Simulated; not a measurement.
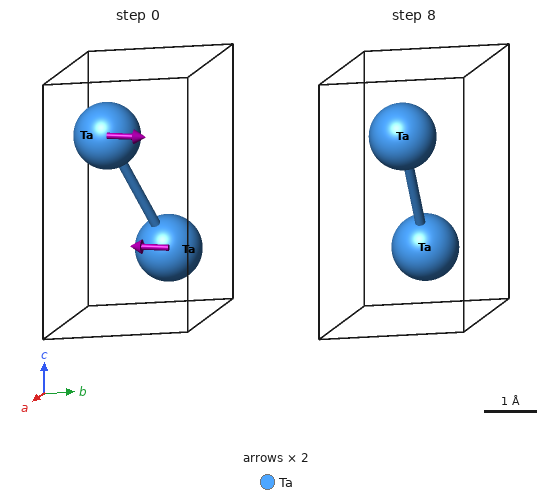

The structure of crystalline Ta (set up in P-1) before (left) and after (right) a relaxation, at one scale. The purple arrows give the displacements, 2 times their true length.

A ball-and-stick model of the cell of the calculation, seen slightly off an axis.

All numbers below come from DFT r2SCAN, scalar-relativistic, plane waves, PAW. Set-up: plane-wave cutoff 500 eV; k-point mesh 12 × 12 × 8; occupations gaussian; smearing width 0.15 eV; no spin polarisation; atoms relaxed in a fixed cell; force threshold 0.01 eV/Å; at most 80 steps.

### What changed between the two?

The largest moves, 0.39 Å, are those of Ta atoms. The lattice vectors keep their values. Among the contacts that change: Ta–Ta 3.064 → 3.578 Å, Ta–Ta 3.098 → 3.578 Å, Ta–Ta 3.073 → 2.938 Å, Ta–Ta 3.045 → 2.938 Å. Within 0.06 Å the space group is P2_1/m at the start and I4/mmm at the end; at a tighter tolerance it can be lower. After 5 accepted moves (8 points after the start) the energy has fallen by 0.332 eV per cell of the calculation. The largest force component goes from 0.25 to 0.0012 eV/Å. The line search rejected the trial step at point 1 of the run, counted from 0. 2 steps only repeated the SCF at the same geometry. The run took 3.5 min on 2 threads of Arm Neoverse V1, with other jobs on the host, peak memory 0.76 GiB.
